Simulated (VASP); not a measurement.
## Run report: BaGePt, geometry relaxation (part 1 of 4)

The run: geometry relaxation of BaGePt (P2₁3, 12 atoms in the cell). Method and program: Kohn-Sham DFT of a periodic cell, PBEsol, VASP PAW PBE potentials, recommended, no spin polarisation (VASP 6.6.1).

The structure derives from an entry of the Crystallography Open Database.

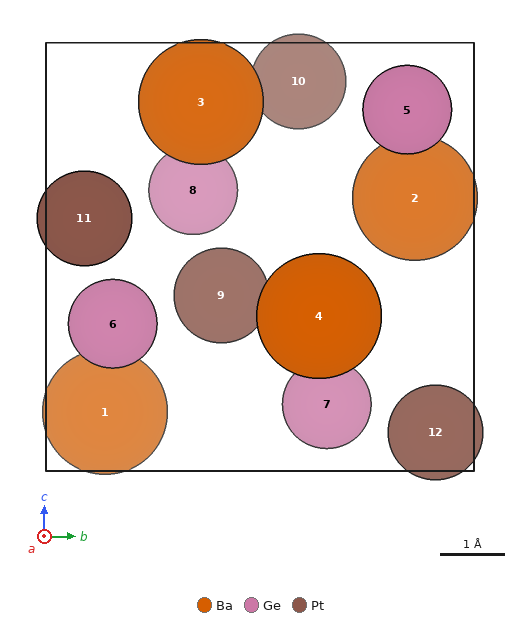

Fig. 1: The structure as given in the input (spheres-only view of the cell of the calculation, along the a axis; atoms are numbered from 1 in the order of the input). An atom can appear more than once, as a periodic image.

## Results in brief

```json
{"quantity": "outcome", "value": "converged"}
{"quantity": "space group (tolerance 0.01 Å)", "value": "P2₁3 (198)"}
{"quantity": "electrons treated", "value": "136"}
{"quantity": "free energy", "value": "−66.8478 eV"}
{"quantity": "gap on the k-point mesh", "value": "none (metallic)"}
{"quantity": "pressure", "value": "0.03 GPa"}
{"quantity": "final volume", "value": "307.20 Å³"}
{"quantity": "largest force (length of the vector) at the end", "value": "0.005 eV/Å"}
{"quantity": "final cell", "value": "a = 6.747 Å, b = 6.747 Å, c = 6.747 Å, α = 90.00°, β = 90.00°, γ = 90.00°"}
{"quantity": "hardware", "value": "4 threads of Intel Xeon @ 2.50GHz (Skylake/Cascade Lake), 96 GiB of memory available, shared host"}
{"quantity": "wall time", "value": "36 min (CPU time 2.3 h)"}
{"quantity": "peak memory", "value": "0.85 GiB"}
```

## Notes

Spin–orbit coupling is left out, which matters for Pt.

## INCAR
```
ALGO = Normal
EDIFF = 1E-6
EDIFFG = -0.01
ENCUT = 600
GGA = PS
IBRION = 2
ISIF = 3
ISMEAR = 1
KPAR = 4
LASPH = True
LCHARG = False
LREAL = False
LWAVE = False
NELM = 80
NSW = 90
PREC = Accurate
SIGMA = 0.1
```

## KPOINTS
```
k-points
0
Gamma
  6 6 6
```

## POSCAR
```
BaGePt
1.0
    6.7470000000      0.0000000000      0.0000000000
    0.0000000000      6.7470000000      0.0000000000
    0.0000000000      0.0000000000      6.7470000000
Ba Ge Pt
4 4 4
Direct
    0.1380000000      0.1380000000      0.1380000000
    0.3620000000      0.8620000000      0.6380000000
    0.6380000000      0.3620000000      0.8620000000
    0.8620000000      0.6380000000      0.3620000000
    0.8440000000      0.8440000000      0.8440000000
    0.6560000000      0.1560000000      0.3440000000
    0.3440000000      0.6560000000      0.1560000000
    0.1560000000      0.3440000000      0.6560000000
    0.4100000000      0.4100000000      0.4100000000
    0.0900000000      0.5900000000      0.9100000000
    0.9100000000      0.0900000000      0.5900000000
    0.5900000000      0.9100000000      0.0900000000
```

Launch command:
```bash
cat potpaw_PBE.64/Ba_sv/POTCAR potpaw_PBE.64/Ge_d/POTCAR potpaw_PBE.64/Pt/POTCAR > POTCAR
mpirun -np 4 vasp_std > vasp.out
```

## OSZICAR
```
N       E                     dE             d eps       ncg     rms          rms(c)
DAV:   1     0.196601470561E+04    0.19660E+04   -0.62147E+04  5500   0.333E+03
DAV:   2     0.361776434823E+03   -0.16042E+04   -0.15267E+04  3912   0.110E+03
DAV:   3    -0.234216337667E+02   -0.38520E+03   -0.36703E+03  4387   0.260E+02
DAV:   4    -0.671991543903E+02   -0.43778E+02   -0.42620E+02  5151   0.989E+01
DAV:   5    -0.693434294294E+02   -0.21443E+01   -0.21357E+01  5584   0.189E+01    0.180E+01
DAV:   6    -0.674165684214E+02    0.19269E+01   -0.14914E+01  4847   0.128E+01    0.621E+00
DAV:   7    -0.669556002178E+02    0.46097E+00   -0.23639E+00  4416   0.633E+00    0.464E+00
DAV:   8    -0.668526739562E+02    0.10293E+00   -0.47861E-01  4832   0.280E+00    0.938E-01
DAV:   9    -0.668432392864E+02    0.94347E-02   -0.10023E-01  5096   0.155E+00    0.282E-01
DAV:  10    -0.668433844492E+02   -0.14516E-03   -0.61595E-03  4728   0.313E-01    0.114E-01
DAV:  11    -0.668435755786E+02   -0.19113E-03   -0.80315E-04  5176   0.992E-02    0.332E-02
DAV:  12    -0.668435556555E+02    0.19923E-04   -0.96696E-05  4544   0.368E-02    0.200E-02
DAV:  13    -0.668435617870E+02   -0.61316E-05   -0.14588E-05  4328   0.140E-02    0.418E-03
DAV:  14    -0.668435608014E+02    0.98565E-06   -0.11643E-06  2824   0.769E-03
   1 F= -.66843561E+02 E0= -.66842934E+02  d E =-.668436E+02
       N       E                     dE             d eps       ncg     rms          rms(c)
DAV:   1    -0.668649325034E+02   -0.21371E-01   -0.54712E-01  5059   0.439E+00    0.893E-01
DAV:   2    -0.668483091146E+02    0.16623E-01   -0.77849E-02  4440   0.145E+00    0.361E-01
DAV:   3    -0.668456536368E+02    0.26555E-02   -0.66774E-03  5072   0.474E-01    0.187E-01
DAV:   4    -0.668446501222E+02    0.10035E-02   -0.25463E-03  5064   0.233E-01    0.570E-02
DAV:   5    -0.668446217359E+02    0.28386E-04   -0.37996E-04  5103   0.123E-01    0.398E-02
DAV:   6    -0.668446035620E+02    0.18174E-04   -0.39173E-05  4368   0.329E-02    0.128E-02
DAV:   7    -0.668445993079E+02    0.42541E-05   -0.79081E-06  4200   0.114E-02    0.292E-03
DAV:   8    -0.668445993197E+02   -0.11771E-07   -0.65433E-07  2551   0.423E-03
   2 F= -.66844599E+02 E0= -.66843974E+02  d E =-.103852E-02
       N       E                     dE             d eps       ncg     rms          rms(c)
DAV:   1    -0.668447900359E+02   -0.19073E-03   -0.45779E-03  5082   0.399E-01    0.822E-02
DAV:   2    -0.668446474372E+02    0.14260E-03   -0.66366E-04  4400   0.132E-01    0.333E-02
DAV:   3    -0.668446258806E+02    0.21557E-04   -0.57147E-05  5072   0.436E-02    0.171E-02
DAV:   4    -0.668446187754E+02    0.71052E-05   -0.21836E-05  5039   0.215E-02    0.525E-03
DAV:   5    -0.668446192196E+02   -0.44414E-06   -0.29441E-06  3334   0.112E-02
   3 F= -.66844619E+02 E0= -.66843993E+02  d E =-.105842E-02
       N       E                     dE             d eps       ncg     rms          rms(c)
DAV:   1    -0.668459187170E+02   -0.12999E-02   -0.22339E-01  4369   0.185E+00    0.169E-01
DAV:   2    -0.668457251801E+02    0.19354E-03   -0.70916E-03  4544   0.396E-01    0.740E-02
DAV:   3    -0.668456586535E+02    0.66527E-04   -0.47813E-04  5534   0.112E-01    0.384E-02
DAV:   4    -0.668456209348E+02    0.37719E-04   -0.11783E-04  5232   0.556E-02    0.117E-02
DAV:   5    -0.668456220420E+02   -0.11072E-05   -0.13138E-05  4783   0.240E-02    0.732E-03
DAV:   6    -0.668456232202E+02   -0.11782E-05   -0.13263E-06  2544   0.645E-03    0.281E-03
DAV:   7    -0.668456240918E+02   -0.87152E-06   -0.46608E-07  2452   0.417E-03
   4 F= -.66845624E+02 E0= -.66845001E+02  d E =-.100487E-02
       N       E                     dE             d eps       ncg     rms          rms(c)
DAV:   1    -0.668492647081E+02   -0.36415E-02   -0.15069E+00  4326   0.478E+00    0.440E-01
DAV:   2    -0.668479914659E+02    0.12732E-02   -0.47890E-02  4544   0.102E+00    0.193E-01
DAV:   3    -0.668475250399E+02    0.46643E-03   -0.32412E-03  5511   0.294E-01    0.100E-01
DAV:   4    -0.668472642864E+02    0.26075E-03   -0.81261E-04  5230   0.149E-01    0.307E-02
DAV:   5    -0.668472649493E+02   -0.66288E-06   -0.91782E-05  5072   0.641E-02    0.191E-02
DAV:   6    -0.668472668491E+02   -0.18997E-05   -0.10425E-05  3928   0.160E-02    0.778E-03
DAV:   7    -0.668472691065E+02   -0.22574E-05   -0.27307E-06  3192   0.895E-03    0.133E-03
DAV:   8    -0.668472689711E+02    0.13539E-06   -0.32534E-07  2486   0.351E-03
   5 F= -.66847269E+02 E0= -.66846654E+02  d E =-.264975E-02
       N       E                     dE             d eps       ncg     rms          rms(c)
DAV:   1    -0.668542651492E+02   -0.69960E-02   -0.60042E+00  4301   0.947E+00    0.882E-01
DAV:   2    -0.668493665169E+02    0.48986E-02   -0.19259E-01  4544   0.204E+00    0.391E-01
DAV:   3    -0.668474139223E+02    0.19526E-02   -0.12946E-02  5568   0.585E-01    0.203E-01
DAV:   4    -0.668463544087E+02    0.10595E-02   -0.34267E-03  5238   0.321E-01    0.625E-02
DAV:   5    -0.668463481099E+02    0.62987E-05   -0.39886E-04  5128   0.137E-01    0.390E-02
DAV:   6    -0.668463479824E+02    0.12755E-06   -0.43661E-05  4632   0.332E-02    0.158E-02
DAV:   7    -0.668463521943E+02   -0.42119E-05   -0.11490E-05  4791   0.179E-02    0.269E-03
DAV:   8    -0.668463518255E+02    0.36874E-06   -0.74820E-07  2544   0.475E-03
   6 F= -.66846352E+02 E0= -.66845756E+02  d E =-.173261E-02
       N       E                     dE             d eps       ncg     rms          rms(c)
DAV:   1    -0.668512402645E+02   -0.48881E-02   -0.25932E+00  4551   0.644E+00    0.576E-01
DAV:   2    -0.668488284065E+02    0.24119E-02   -0.79269E-02  4544   0.134E+00    0.246E-01
DAV:   3    -0.668480723025E+02    0.75610E-03   -0.52752E-03  5472   0.359E-01    0.129E-01
DAV:   4    -0.668476088287E+02    0.46347E-03   -0.12987E-03  5211   0.177E-01    0.383E-02
DAV:   5    -0.668475970957E+02    0.11733E-04   -0.13499E-04  5080   0.745E-02    0.238E-02
DAV:   6    -0.668475893579E+02    0.77378E-05   -0.16364E-05  4416   0.196E-02    0.969E-03
DAV:   7    -0.668475858930E+02    0.34649E-05   -0.44565E-06  3680   0.114E-02    0.175E-03
DAV:   8    -0.668475859392E+02   -0.46217E-07   -0.41232E-07  2535   0.349E-03
   7 F= -.66847586E+02 E0= -.66846977E+02  d E =-.296672E-02
       N       E                     dE             d eps       ncg     rms          rms(c)
DAV:   1    -0.668527136364E+02   -0.51277E-02   -0.27596E-01  5448   0.267E+00    0.454E-01
DAV:   2    -0.668484954353E+02    0.42182E-02   -0.20445E-02  4410   0.724E-01    0.183E-01
DAV:   3    -0.668478040473E+02    0.69139E-03   -0.17338E-03  5125   0.241E-01    0.957E-02
DAV:   4    -0.668475412381E+02    0.26281E-03   -0.67532E-04  5140   0.122E-01    0.292E-02
DAV:   5    -0.668475330636E+02    0.81745E-05   -0.10339E-04  5294   0.670E-02    0.204E-02
DAV:   6    -0.668475264213E+02    0.66423E-05   -0.10114E-05  4016   0.164E-02    0.704E-03
DAV:   7    -0.668475241157E+02    0.23056E-05   -0.21618E-06  3147   0.692E-03    0.128E-03
DAV:   8    -0.668475241814E+02   -0.65649E-07   -0.26905E-07  2246   0.312E-03
   8 F= -.66847524E+02 E0= -.66846923E+02  d E =0.617578E-04
       N       E                     dE             d eps       ncg     rms          rms(c)
DAV:   1    -0.668494445382E+02   -0.19204E-02   -0.94544E-02  5448   0.154E+00    0.268E-01
DAV:   2    -0.668479764922E+02    0.14680E-02   -0.71018E-03  4420   0.423E-01    0.108E-01
DAV:   3    -0.668477418782E+02    0.23461E-03   -0.60490E-04  5126   0.142E-01    0.561E-02
DAV:   4    -0.668476577987E+02    0.84079E-04   -0.23245E-04  5146   0.714E-02    0.172E-02
DAV:   5    -0.668476584496E+02   -0.65089E-06   -0.35664E-05  5102   0.391E-02    0.120E-02
DAV:   6    -0.668476603591E+02   -0.19095E-05   -0.34759E-06  3485   0.967E-03    0.418E-03
DAV:   7    -0.668476615747E+02   -0.12156E-05   -0.72933E-07  2335   0.434E-03    0.644E-04
DAV:   8    -0.668476614873E+02    0.87428E-07   -0.16053E-07  2126   0.254E-03
   9 F= -.66847661E+02 E0= -.66847056E+02  d E =-.755481E-04
       N       E                     dE             d eps       ncg     rms          rms(c)
DAV:   1    -0.668476587505E+02    0.28242E-05   -0.76276E-02  4087   0.937E-01    0.437E-02
DAV:   2    -0.668477692854E+02   -0.11053E-03   -0.16244E-03  4952   0.184E-01    0.268E-02
DAV:   3    -0.668477593227E+02    0.99627E-05   -0.57750E-05  5158   0.319E-02    0.165E-02
DAV:   4    -0.668477533921E+02    0.59306E-05   -0.34366E-05  5062   0.299E-02    0.435E-03
DAV:   5    -0.668477533200E+02    0.72052E-07   -0.20480E-06  2605   0.103E-02
  10 F= -.66847753E+02 E0= -.66847153E+02  d E =-.918328E-04
       N       E                     dE             d eps       ncg     rms          rms(c)
DAV:   1    -0.668476924279E+02    0.60964E-04   -0.80089E-02  4087   0.961E-01    0.448E-02
DAV:   2    -0.668478086225E+02   -0.11619E-03   -0.17093E-03  4952   0.189E-01    0.277E-02
DAV:   3    -0.668477980819E+02    0.10541E-04   -0.61020E-05  5127   0.327E-02    0.170E-02
DAV:   4    -0.668477918538E+02    0.62280E-05   -0.36728E-05  5070   0.307E-02    0.454E-03
DAV:   5    -0.668477917616E+02    0.92254E-07   -0.23127E-06  2783   0.105E-02
  11 F= -.66847792E+02 E0= -.66847196E+02  d E =-.130274E-03
```

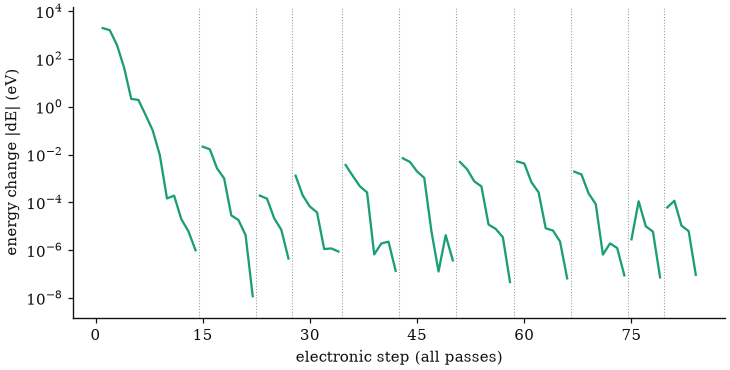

Fig. 2: Convergence of the self-consistent field: energy change |dE| against the electronic step. Each stretch between dotted lines is the SCF of one geometry step of a relaxation. The 11 ionic steps take 5 to 14 electronic steps each.

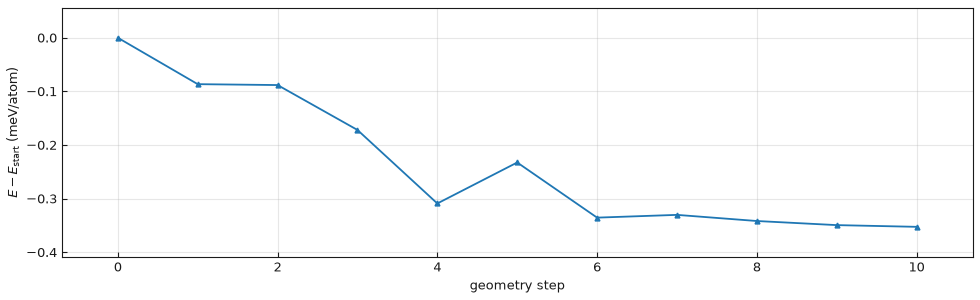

Fig. 3: Progress of the relaxation, step by step (steps are counted from 0).

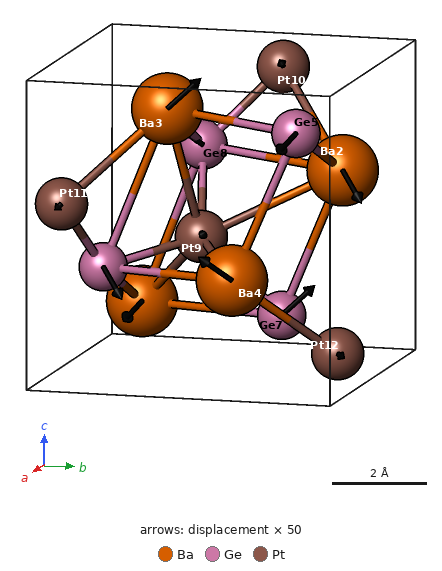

Fig. 4: The starting structure with the displacements as black arrows, magnified 50 times (ball-and-stick view of the cell of the calculation, seen slightly off an axis). The largest moves, 0.021 Å, are those of 8 atoms (Ba1, Ba2, Ba3, Ba4 and others). By element the largest moves are Ba 0.021 Å, Ge 0.020 Å, Pt 0.005 Å. The lattice vectors keep their values. Among the contacts that change: Ba1–Pt9 3.179 → 3.204 Å, Ba1–Ge6 3.763 → 3.786 Å. The space group stays P2_13 (No. 198). The energy falls by 0.4 meV per atom in 10 geometry steps. The largest force component goes from 0.03 to 0.003 eV/Å. (Atoms are counted from 1 in the order of the input.)

## Parts of OUTCAR
```
EDIFF = 1E-6
   EDIFFG = -0.01
   ENCUT = 600
   GGA = PS
   IBRION = 2
   ISIF = 3
   ISMEAR = 1
   LASPH = True
   LREAL = False
   NELM = 80
   NSW = 90
   PREC = Accurate

 ion  position               nearest neighbor table
   1  0.138  0.138  0.138-   9 3.18  10 3.43  11 3.43  12 3.43   5 3.44   7 3.54   8 3.54   6 3.54
                             8 3.76   6 3.76   7 3.76  11 4.02  10 4.02  12 4.02   4 4.14   4 4.14
   2  0.362  0.862  0.638-  10 3.18   9 3.43  11 3.43  12 3.43   6 3.44   7 3.54   8 3.54   5 3.54
                             7 3.76   8 3.76   5 3.76  12 4.02   9 4.02  11 4.02   3 4.14   4 4.14
   3  0.638  0.362  0.862-  11 3.18  10 3.43   9 3.43  12 3.43   7 3.44   5 3.54   8 3.54   6 3.54
                             8 3.76   6 3.76   5 3.76  12 4.02   9 4.02  10 4.02   2 4.14   2 4.14
   4  0.862  0.638  0.362-  12 3.18  10 3.43  11 3.43   9 3.43   8 3.44   7 3.54   5 3.54   6 3.54
                             6 3.76   5 3.76   7 3.76   9 4.02  11 4.02  10 4.02   1 4.14   2 4.14
   5  0.844  0.844  0.844-  10 2.43  11 2.43  12 2.43   1 3.44   2 3.54   3 3.54   4 3.54   3 3.76
                             4 3.76   2 3.76
   6  0.656  0.156  0.344-   9 2.43  11 2.43  12 2.43   2 3.44   1 3.54   3 3.54   4 3.54   3 3.76
                             4 3.76   1 3.76
   7  0.344  0.656  0.156-   9 2.43  10 2.43  12 2.43   3 3.44   2 3.54   1 3.54   4 3.54   4 3.76
                             2 3.76   1 3.76
   8  0.156  0.344  0.656-   9 2.43  10 2.43  11 2.43   4 3.44   2 3.54   3 3.54   1 3.54   2 3.76
                             1 3.76   3 3.76
   9  0.410  0.410  0.410-   6 2.43   7 2.43   8 2.43   1 3.18   2 3.43   3 3.43   4 3.43   3 4.02
                             2 4.02   4 4.02
  10  0.090  0.590  0.910-   5 2.43   7 2.43   8 2.43   2 3.18   1 3.43   3 3.43   4 3.43   1 4.02
                             3 4.02   4 4.02
  11  0.910  0.090  0.590-   5 2.43   6 2.43   8 2.43   3 3.18   2 3.43   1 3.43   4 3.43   1 4.02
                             4 4.02   2 4.02
  12  0.590  0.910  0.090-   5 2.43   6 2.43   7 2.43   4 3.18   2 3.43   3 3.43   1 3.43   2 4.02
                             1 4.02   3 4.02

  LATTYP: Found a simple cubic cell.
 ALAT       =     6.7470000000

  Lattice vectors:

 A1 = (   6.7470000000,   0.0000000000,   0.0000000000)
 A2 = (   0.0000000000,   6.7470000000,   0.0000000000)
 A3 = (   0.0000000000,   0.0000000000,   6.7470000000)

Analysis of symmetry for initial positions (statically):
=====================================================================
 Subroutine PRICEL returns:
 Original cell was already a primitive cell.

 Routine SETGRP: Setting up the symmetry group for a
 simple cubic supercell.

 Subroutine GETGRP returns: Found 12 space group operations
 (whereof  3 operations were pure point group operations)
 out of a pool of 48 trial point group operations.

The static configuration has the point symmetry C_3 .
 The point group associated with its full space group is T   .

Analysis of symmetry for dynamics (positions and initial velocities):
=====================================================================
 Subroutine PRICEL returns:
 Original cell was already a primitive cell.

 Routine SETGRP: Setting up the symmetry group for a
 simple cubic supercell.

 Subroutine GETGRP returns: Found 12 space group operations
 (whereof  3 operations were pure point group operations)
 out of a pool of 48 trial point group operations.

The dynamic configuration has the point symmetry C_3 .
 The point group associated with its full space group is T   .

 Subroutine INISYM returns: Found 12 space group operations
 (whereof  3 operations are pure point group operations),
 and found     1 'primitive' translations

----------------------------------------------------------------------------------------

                                     Primitive cell

  volume of cell :     307.1370

  direct lattice vectors                    reciprocal lattice vectors
     6.747000000  0.000000000  0.000000000     0.148214021  0.000000000  0.000000000
     0.000000000  6.747000000  0.000000000     0.000000000  0.148214021  0.000000000
     0.000000000  0.000000000  6.747000000     0.000000000  0.000000000  0.148214021

  length of vectors
     6.747000000  6.747000000  6.747000000     0.148214021  0.148214021  0.148214021
```
